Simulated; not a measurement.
# Single-point calculation, with input and output: SiC$_{16}$ (part 2 of 2)

Continued. System: SiC$_{16}$ (slab, 17 atoms in the cell). Method: DFT PBE+D3(BJ), scalar-relativistic, plane waves, PAW, PAW set soft_1, spin-polarised; cutoff 420 eV, 6×6×1 k-mesh, Gaussian smearing of 0.05 eV, collinear spins. The structure derives from a Materials Project entry.

Geometry of the input (Å; fractional positions):
```
4.9299  0.0000  0.0000
0.0000  4.4224  0.0000
0.0000  0.0000  22.6937
C  0.2500  0.4155  0.1763
C  0.7500  0.4155  0.1763
C  0.0000  0.5196  0.2002
C  0.5000  0.5196  0.2002
C  0.0000  0.7272  0.2481
C  0.5000  0.7272  0.2481
C  0.2500  0.8313  0.2720
C  0.7500  0.8313  0.2720
C  0.2500  0.0442  0.3199
C  0.7500  0.0442  0.3199
C  0.0000  0.1501  0.3426
C  0.5000  0.1501  0.3426
C  0.0000  0.3780  0.3901
C  0.5000  0.3780  0.3901
C  0.2500  0.4764  0.4095
C  0.7500  0.4764  0.4095
Si 0.4167  1.3098  0.5197
```

```
WARN: The output density's exchange-correlation potential varies sharply where the density is thin. Do not read a vacuum level from v_tot or v_xc, or from such a field of the output density. On a cell that repeats whose density bears no net charge and no dipole along the vacuum's axis use v_es (v_loc + v_h of the components); under efield.dipole_correction with no amplitude use v_es + v_field, which holds any external_charges[].barrier, or the levels of the report's work_function block, which leave it out; under a non-zero efield.amplitude the vacuum is tilted and has no level; on a cell that repeats and bears such a dipole with no correction it is tilted too, and efield.dipole_correction with no amplitude gives each side of its ramp a level where efield: is served; in a cell that repeats whose density bears a net charge (total_charge, or a fill off its count) it is curved and has none; of a slab under crystal.periodic whose density bears no net charge use v_es, which has a level on each side, short of where the two are joined; of another it falls or rises all the way out and has none; of a slab beside external_charges read slab_vacuum_level instead, which it has where they leave it neutral. The grid or the basis barely resolves most such structure, and the values can differ between equally converged runs; as a rule a tighter scf.convergence.dr2_threshold does not remove it. Where the density itself ripples (under the LDA too) a higher basis.ecutwfc lessens it. The files hold the spikes' plane waves up to the density's cutoff. Files: v_tot_of_output_density and the like, and their columns of v_z.tsv (output.write_potential); v_xc_of_output_density and the like, and their columns of v_comp_z.tsv (output.write_potential_components). Measured: with its Gaussian average of σ = 0.25 Å subtracted twice, the exchange-correlation potential is over 0.1 eV at 580 of the grid points where the equally averaged density (valence and model cores) is under 1e-3 e/Å³, and 0.471 eV at the most among them, at an averaged density of 9.4e-4 e/Å³. The input density's (outcome.potential() and, of a run that writes arrays, v_tot and v_xc) is over 0.1 eV, so measured, at 301 points of its own thin density, 0.471 eV at the most. See output.write_potential in the manual, Limitations
SCF converged after 31 iterations
Magnetization: 2.0002 μB (35.0001 up, 32.9999 down)
Absolute magnetization: 5.0519 μB (∫|ρ↑−ρ↓|, with the PAW one-centre terms)
Spin contamination: 1.0079 ħ² per cell (⟨S²⟩ above its minimum at these occupations)
Per-site moments (μB) at R_I (Å): [(0.43742381613633335, 0.5870439066072267), (0.43785826016512014, 0.5870439066072266), (-0.007646726669917083, 0.5870406087763086), (-0.007594013648450411, 0.5870406087763086), (0.066939345529665, 0.5870406087763086), (0.06458582535120752, 0.5870406087763086), (-0.021526347158911798, 0.5870439066072267), (-0.02071515419597969, 0.5870439066072267), (0.016034668342460787, 0.5839678742579236), (0.02095218989852032, 0.5839678742579236), (-0.05129562337499956, 0.5839678742579236), (-0.04835083881680841, 0.5839678742579236), (0.018542903321791267, 0.569157405270112), (0.010272032432766505, 0.569157405270112), (-0.13752025950853877, 0.569157405270112), (-0.2701012250449491, 0.569157405270112), (0.3240356142355734, 1.1272934306971614)]
Free energy (F): -4638.176935 eV
Harris-Foulkes:  -4638.176935 eV  (|F-HF|=1.42e-8)
Internal energy: -4638.176915 eV  (E = F + TS)
E sigma→0 (E₀):  -4638.176925 eV
Entropy (-TS):   -0.000020 eV (-0.001 meV/atom)
Fermi energy:    -0.842966 eV
Dipole field:    D = 0.053849 V/Å  (p = 0.147238 e·Å, saw-weighted, corrected)
Work function:   Φ+ = 3.8477 eV   Φ− = 5.0698 eV
Levels:          The Fermi level and band energies are counted from a zero that moves with the ramp; work functions are not
--- Per-component energies (eV) ---
  E_band       = -610.948830
  E_kinetic    = 1429.626855
  E_local      = -35809.914763  (includes V_loc(G=0)·N_el)
  E_nonlocal   = 400.116311
  E_hartree    = 17223.666691
  E_xc         = -796.398311
  E_vxc        = -957.256494  (∫ρ·V_xc dr)
  E_paw        = -2110.269248  (= ΣΔE_a)
  E_vpaw       = -124.198177  (= ΣTr[D̂ρ^β])
  E_aug_tail   = 0.000311  (compensation charges beyond the density's cutoff)
  E_efield     = 0.003964  (sawtooth field / dipole correction)
  E_vefield    = 3.325623  (∫n·V_field dr)
  E_ewald      = 15027.119776
  E_disp       = -2.128501  (pairwise vdW)
  E_smearing   = -0.000020  (= −TS)
  E_closure    = -0.000000  (closes the sum)
  Σ components = -4638.176935   (vs F -4638.176935, Δ=0.00e0)
--- Forces (eV/Å), atoms counted from 1 ---
  atom   1  C     -0.00328068     1.67882089     2.02413789
  atom   2  C      0.00125444     1.67302929     2.02280832
  atom   3  C      0.00073306    -2.14079861    -2.57683974
  atom   4  C      0.00194384    -2.14991669    -2.58611161
  atom   5  C     -0.00944148     0.66937539     0.85430488
  atom   6  C      0.00744965     0.67803702     0.87248272
  atom   7  C     -0.01211586    -0.12706647    -0.20040393
  atom   8  C      0.01698334    -0.13075366    -0.19866019
  atom   9  C      0.02985423    -0.14527947    -0.13324202
  atom  10  C     -0.02931256    -0.19551561    -0.19104915
  atom  11  C     -0.12129798     0.58477758     0.13842422
  atom  12  C      0.13945141     0.43417985     0.07114755
  atom  13  C     -0.17216611    -0.61814851    -0.84276676
  atom  14  C      0.11484978    -1.02874606    -1.47633791
  atom  15  C      0.38416469    -0.10394582     3.34213091
  atom  16  C     -0.21859037    -0.14174819     1.45524638
  atom  17  Si    -0.13048051     1.06367163    -2.57531496
  max |Σ_I F_I| component: 4.34e-5 eV/Å
--- Band table (eV; the first three rows and the last of 40) ---
  k-point 0 ↑: bands = ["-19.8865", "-18.8544", "-17.2730", "-15.6662", "-15.5704", "-15.4543", "-14.9889", "-14.2260", "-13.1946", "-13.0441", "-12.0713", "-11.7226", "-11.5915", "-9.2072", "-8.6914", "-8.1921", "-8.0334", "-7.3648", "-7.1298", "-6.8548", "-6.7587", "-6.2263", "-5.9145", "-5.8108", "-5.2075", "-4.2587", "-4.1670", "-3.5720", "-3.0667", "-2.8832", "-2.5990", "-2.5762", "-1.7472", "-1.0967", "-1.0517", "-0.3573", "-0.1359", "0.3042", "0.8421", "1.0767", "1.3515", "1.6756", "2.1517", "2.8635", "3.6664", "3.9201", "4.4441", "4.6023", "5.0329", "5.6234", "5.7653", "6.3805"]
  k-point 1 ↑: bands = ["-19.8405", "-18.8509", "-17.3143", "-15.6334", "-15.5386", "-15.4923", "-14.9875", "-14.2219", "-13.2210", "-13.0717", "-12.0705", "-11.7478", "-11.6176", "-9.1866", "-8.6934", "-8.1880", "-8.0349", "-7.6558", "-7.3516", "-6.8446", "-6.5763", "-6.2259", "-5.9038", "-5.4931", "-5.2139", "-4.1731", "-4.0551", "-3.5717", "-3.2213", "-3.0331", "-2.6288", "-2.5899", "-1.7127", "-1.1118", "-1.0631", "-0.6761", "-0.2381", "0.3455", "0.8879", "1.2737", "1.5581", "1.7999", "2.2213", "3.0260", "3.8545", "4.1471", "4.7150", "4.8082", "5.2048", "5.7445", "6.0367", "6.6984"]
  k-point 2 ↑: bands = ["-19.7380", "-18.8528", "-17.3997", "-15.5737", "-15.5535", "-15.4695", "-14.9893", "-14.2183", "-13.2739", "-13.1296", "-12.0717", "-11.7959", "-11.6687", "-9.1382", "-8.6982", "-8.3457", "-8.1765", "-7.8003", "-7.3295", "-6.8238", "-6.6953", "-6.2255", "-5.8885", "-5.2272", "-5.0103", "-4.1850", "-3.5841", "-3.5733", "-3.4733", "-3.2816", "-2.7397", "-2.5774", "-1.7886", "-1.4367", "-1.1644", "-0.6950", "-0.3101", "0.3786", "0.9062", "1.6355", "1.9776", "2.0792", "2.3832", "3.5000", "4.3479", "4.5567", "4.9318", "5.1899", "5.5682", "6.0116", "6.2385", "6.7303"]
  k-point 19 ↓: bands = ["-18.5537", "-18.5433", "-17.7598", "-17.7211", "-16.3448", "-16.2985", "-14.5146", "-14.4856", "-11.4037", "-11.3821", "-9.9859", "-9.9774", "-9.7715", "-9.7575", "-8.6451", "-8.6363", "-8.1169", "-8.0429", "-7.3540", "-7.2145", "-7.2097", "-7.1118", "-6.8278", "-6.0763", "-6.0646", "-5.5246", "-5.4529", "-3.5856", "-3.5482", "-2.1001", "-2.0581", "-1.8553", "-1.7271", "-0.5906", "-0.1833", "-0.1791", "-0.0208", "0.7425", "1.4330", "1.5971", "3.4879", "3.5643", "4.2850", "5.3556", "5.5068", "5.6536", "5.9098", "6.1602", "6.4256", "6.8002", "6.8094", "6.8729"]
--- Löwdin populations: 17 sites ---
  site symbol       q [e]    m [muB]
     0      C      3.9246     1.2387
     1      C      3.9255     1.2402
     2      C      3.9889    -0.1249
     3      C      3.9891    -0.1248
     4      C      3.9593     0.1538
     5      C      3.9568     0.1476
     6      C      3.9592    -0.0655
     7      C      3.9586    -0.0644
     8      C      3.9596     0.0494
     9      C      3.9617     0.0574
    10      C      3.9506    -0.1250
    11      C      3.9571    -0.1185
    12      C      3.9752     0.0910
    13      C      3.9711     0.0679
    14      C      4.0582    -0.4025
    15      C      4.0035    -0.8119
    16     Si      3.8367     0.7789
  spilling = 0.009769 (of n_electrons = 68.000000)
```

File populations.tsv:
```
# site	symbol	l	j	q_up	q_dn
# orbitals = lowdin
# n_electrons = 68.000000
# spilling = 0.009769
0	C	0_2S	-	0.636616	0.438954
0	C	1_2P	-	1.945030	0.903990
1	C	0_2S	-	0.636578	0.438763
1	C	1_2P	-	1.946267	0.903852
2	C	0_2S	-	0.445622	0.457967
2	C	1_2P	-	1.486348	1.598933
3	C	0_2S	-	0.445618	0.457903
3	C	1_2P	-	1.486566	1.599035
4	C	0_2S	-	0.460973	0.442439
4	C	1_2P	-	1.595566	1.460324
5	C	0_2S	-	0.461090	0.442770
5	C	1_2P	-	1.591122	1.461840
6	C	0_2S	-	0.449987	0.452925
6	C	1_2P	-	1.496881	1.559437
7	C	0_2S	-	0.450143	0.452853
7	C	1_2P	-	1.496926	1.558659
8	C	0_2S	-	0.451977	0.448734
8	C	1_2P	-	1.552541	1.506351
9	C	0_2S	-	0.452115	0.448196
9	C	1_2P	-	1.557420	1.503955
10	C	0_2S	-	0.451263	0.465199
10	C	1_2P	-	1.461561	1.572592
11	C	0_2S	-	0.452241	0.464969
11	C	1_2P	-	1.467080	1.572828
12	C	0_2S	-	0.450437	0.441388
12	C	1_2P	-	1.582667	1.500700
13	C	0_2S	-	0.452420	0.444131
13	C	1_2P	-	1.567095	1.507475
14	C	0_2S	-	0.496023	0.548893
14	C	1_2P	-	1.331831	1.681443
15	C	0_2S	-	0.470238	0.580635
15	C	1_2P	-	1.125535	1.827052
16	Si	0_3S	-	0.979429	0.976240
16	Si	1_3P	-	1.328405	0.552675
```

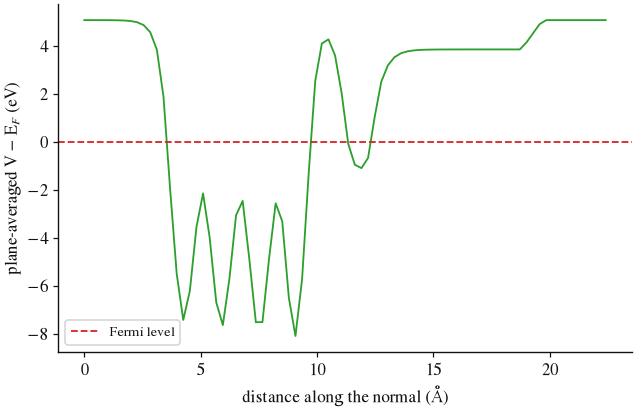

Fig. 1: Plane average of the electrostatic potential energy of an electron across the cell, from the Fermi level. The vacuum level lies 3.85 eV above the Fermi level on the upper side and 5.07 eV on the lower.

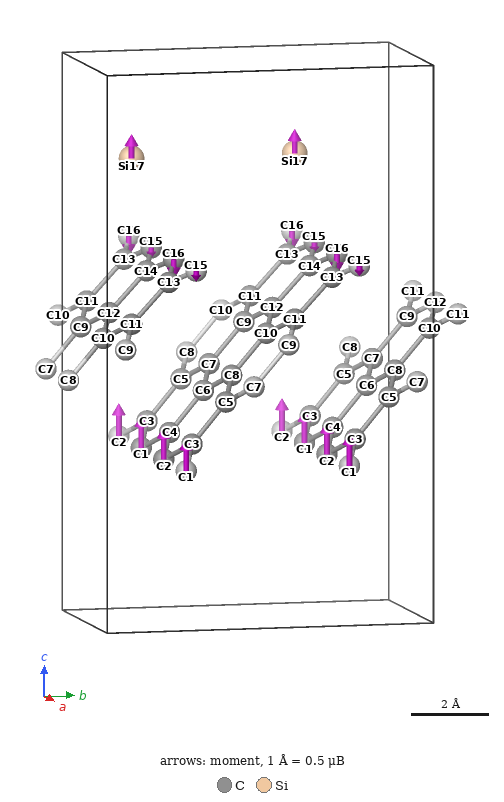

Fig. 2: Magnetic moments of the sites as pink arrows (ball-and-stick view of the 1 × 2 repeat of the cell, with the vacuum cut short, seen slightly off an axis; neighbours outside the cell are drawn fainter; atoms are numbered from 1 in the order of the input); small moments hardly show. The run is collinear, so the axis drawn is arbitrary. Site moments: C1, C2 (0.44 μB); Si17 (0.32 μB); C16 (−0.27 μB); C15 (−0.14 μB); C5 (0.07 μB); C6 (0.06 μB); C11 (−0.05 μB). They are counted near the atoms and needn't add up to the moment of the cell.

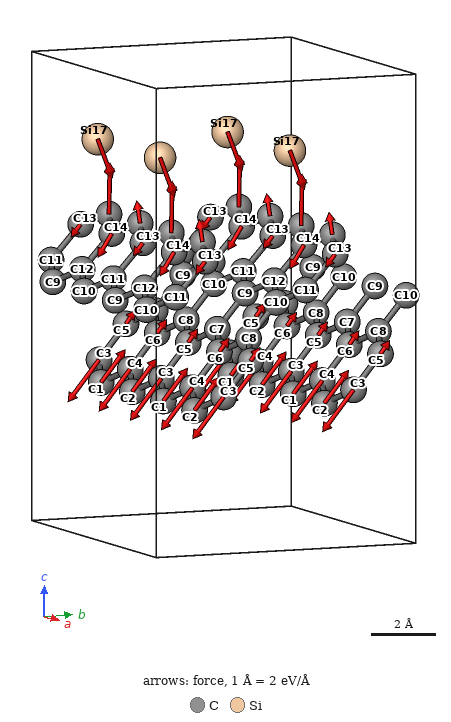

Fig. 3: Forces on the atoms as red arrows (ball-and-stick view of the 2 × 2 repeat of the cell, with the vacuum cut short, seen slightly off an axis; atoms are numbered from 1 in the order of the input); the smallest are left out. The largest act on C15 (3.37 eV/Å); C4 (3.36 eV/Å); C3 (3.35 eV/Å); Si17 (2.79 eV/Å), among others. The geometry is not a stationary point of this energy.

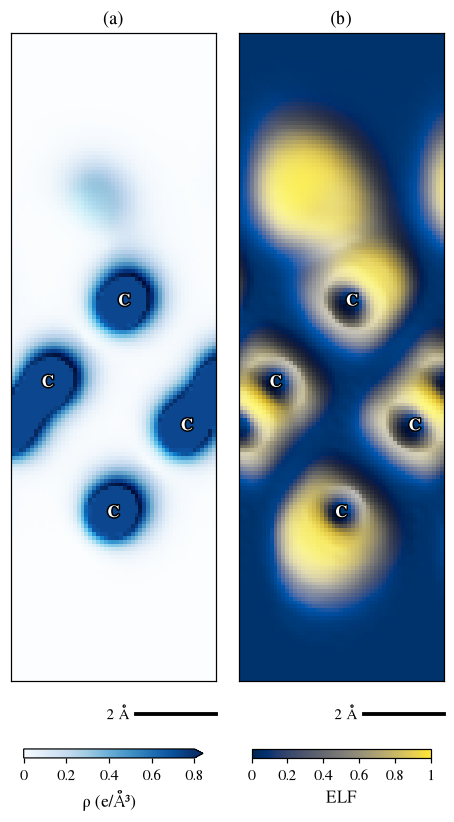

Fig. 4: (a) valence electron density; (b) electron localisation function on the (100) plane of the calculation cell, a cut from vacuum to vacuum. Atoms in the plane: C. The density dies away to nearly zero in the vacuum. The plotted fields are those of the smooth pseudo-waves, so they aren't physical inside the PAW spheres.

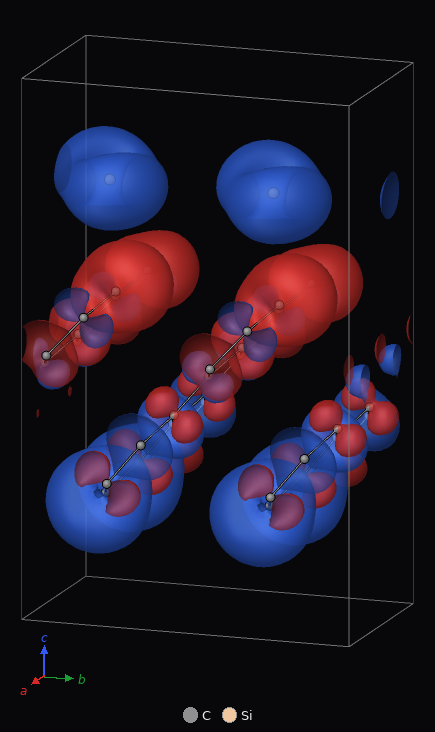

Fig. 5: Isosurfaces of the spin density (up minus down) at +0.02 (blue) and −0.02 e/Å³ (red), seen slightly off an axis. Sticks mark near contacts. The cell of the calculation (17 atoms) carries 2.0 μB net.

Results in brief:

```csv
quantity,value
outcome,converged
electrons treated,68
free energy,−4638.1769 eV
"vacuum level above the Fermi level, top face",3.85 eV
"vacuum level above the Fermi level, bottom face",5.07 eV
Fermi energy,−0.843 eV
gap on the k-point mesh,0.23 eV
net moment of the cell,2.00 μB
integrated absolute moment,5.05 μB
vacuum level above the Fermi level (upper face),3.85 eV
largest force (length of the vector),3.366 eV/Å
wall time,2.3 min (CPU time 4.4 min)
peak memory,1.1 GiB
```

The program warns: the exchange-correlation potential is rough where the density is thin.
